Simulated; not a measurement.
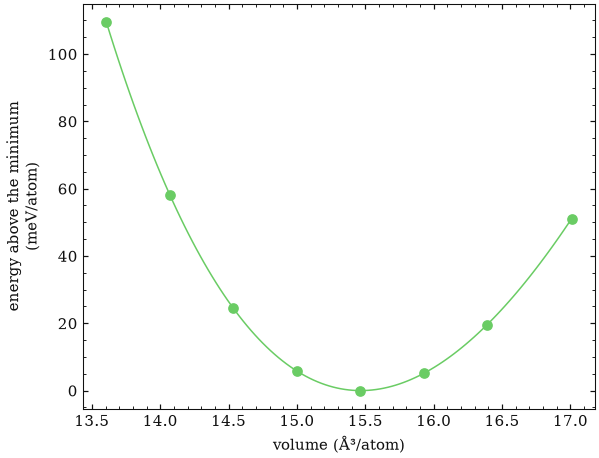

Plotted: energy above the minimum against volume.

How it was computed, with an electronic-structure code: third-order Birch-Murnaghan fit to density functional energies at scaled volumes of the given relaxed cell, shape and atoms relaxed at each volume (as far as symmetry leaves them free); energies count from the fitted minimum; plane waves with PAW datasets, Γ-centred k mesh. Level: PBE, no spin polarisation.

For which of these solids was it computed?
A. MgSe, P6_3mc (No. 186)
B. Al₅W, P6_322 (No. 182)
C. YPt₂, Fd-3m (No. 227)

B, Al₅W: energy above the minimum from 0.0 meV/atom to 109.4 meV/atom, V0 15.47 Å³/atom, B0 126 GPa. The others give: MgSe, energy above the minimum from 0.0 meV/atom to 68.0 meV/atom, V0 26.94 Å³/atom, B0 44.9 GPa; YPt₂, energy above the minimum from 0.0 meV/atom to 177.8 meV/atom, V0 18.98 Å³/atom, B0 163 GPa.

Timing: 24 of the runs behind this (inputs of 4 to 12 atoms) took 5.7 to 57 s of wall time each (median 18 s), on 1 to 2 threads of various Intel Xeon processors. The hosts were shared, and the program was a development build.
